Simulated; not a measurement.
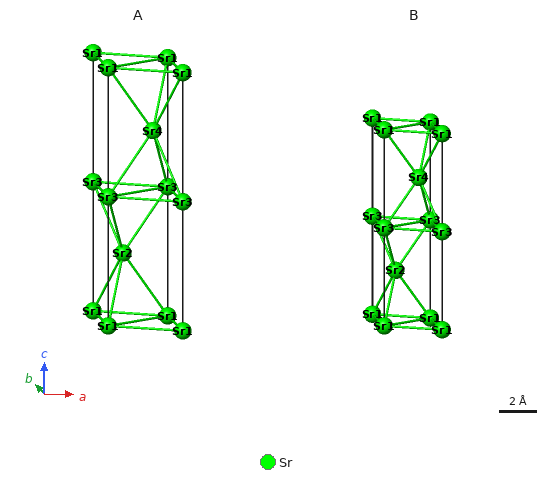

Two geometries of a crystal of Sr (a generated structure, set up in P6_3/mmc) (coarse preliminary run), drawn at one scale. One is the start of a relaxation, the other its converged end. Style: ball-and-stick. Shown: the cell of the calculation, slightly off an axis.

Method: DFT r2SCAN, scalar-relativistic, plane waves, PAW. Settings: plane-wave cutoff 500 eV; k-point mesh 6 × 6 × 2; occupations gaussian; smearing width 0.1 eV; no spin polarisation; cell and atoms relaxed; force threshold 0.05 eV/Å; at most 60 steps.

Question: Which of the two is the end point?

Answer: Structure A is the relaxed one. Case: Cu → Sr on all its sites, cell and atoms relaxed. No atom moves by more than 0.005 Å relative to the cell. The drawn cell changes as follows: a = b 3.313 → 4.271 Å (+28.9 %), c 10.824 → 14.252 Å (+31.7 %); the volume changes by +118.9 %. Among the contacts that change: Sr1–Sr2 3.314 → 4.333 Å, Sr1–Sr1 3.313 → 4.271 Å. The space group stays P6_3/mmc (No. 194). After 7 accepted moves (8 points after the start) the energy has fallen by 6.440 eV per cell of the calculation. All forces vanish by symmetry, so only the cell relaxes. Pressure: 26.81 GPa at the start and 0.14 GPa at the end. The SCF was repeated once at an unchanged geometry on a basis and grid sized afresh for the cell, which shifted the energy by 28.1 meV per cell of the calculation at most.

Time and hardware: the r2SCAN cell relaxation behind this (4 atoms in its input) took 1.9 min (wall time) on one thread of Intel Xeon at 2.5 GHz (Skylake/Cascade Lake), with a peak memory of 0.92 GiB. Command: `dft run input.yaml --threads 1 --pin off --max-ram 2560MiB --backend cpu --events-out ev --progress --plain --runs-dir out`. The host was shared with other jobs. The program was a development build.
